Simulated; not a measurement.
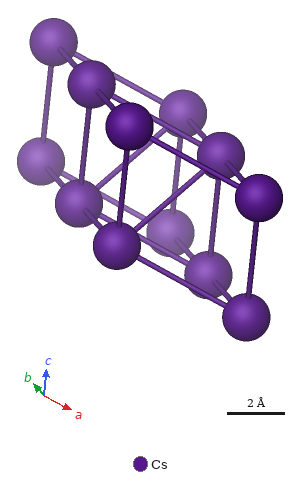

A scan of crystalline Cs (Im-3m): the cell is strained along y alone, with the atoms kept at their fractional coordinates. x, y and z are the Cartesian axes of the input. The picture shows the reference cell. A ball-and-stick model of the cell of the calculation, repeated 1 × 2 × 1 with one cell outlined, seen slightly off an axis.

These are results of an electronic-structure code, DFT PBE, scalar-relativistic, plane waves, PAW, not measurements. Set-up: plane-wave cutoff 420 eV; k-point mesh 12 × 12 × 12; occupations gaussian; smearing width 0.15 eV; no spin polarisation. Energies (free energies at the smearing named) are counted from the cell as listed in its source, which wasn't relaxed.

Input file:
```yaml
crystal:
  lattice:
    - [-3.0225, 3.0225, 3.0225]
    - [3.0225, -3.0225, 3.0225]
    - [3.0225, 3.0225, -3.0225]
  atoms:
    - { symbol: Cs, position: [0.0, 0.0, 0.0] }
basis:
  ecutwfc: 420
kpoints:
  mp_grid: { grid: [12, 12, 12] }
hamiltonian:
  xc: pbe
scf:
  occupations: { method: gaussian, width: 0.15 }
output:
  forces: true
  stress: true
  eigenvalues: true
```

**What energies does the calculation give (the strain: −0.1500, −0.1125, −0.0750, −0.0375, 0.0000, 0.0375, 0.0750, 0.1125, 0.1312, 0.1500)?**

| strain | energy change (meV/atom) |
| --- | --- |
| −0.1500 | 42.2 |
| −0.1125 | 24.4 |
| −0.0750 | 12.3 |
| −0.0375 | 4.5 |
| 0.0000 | 0.0 |
| 0.0375 | −2.0 |
| 0.0750 | −2.1 |
| 0.1125 | −0.5 |
| 0.1312 | 0.8 |
| 0.1500 | 2.3 |

Of the computed points the lowest is at the strain 0.075, −2.1 meV/atom. At the ends of the scan the energy is 42.2 meV/atom (−0.15) and 2.3 meV/atom (0.15). The distortion takes the space group from Im-3m to I4/mmm. At the strain −0.15 the cell of the drawing goes a 5.235 → 4.987 Å, b 5.235 → 4.987 Å, c 5.235 → 4.987 Å, α 109.5° → 105.4°, β 109.5° → 118.0°, γ 109.5° → 105.4°.

As a plot:

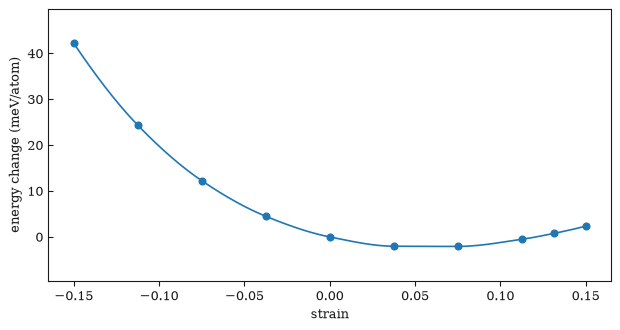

Run times: 10 of the runs behind this (PBE single point) took 4.9 to 6 s of wall time each (median 5.3 s), on one thread of Arm Neoverse V1 (where recorded). Some hosts were shared, and the program was a development build.
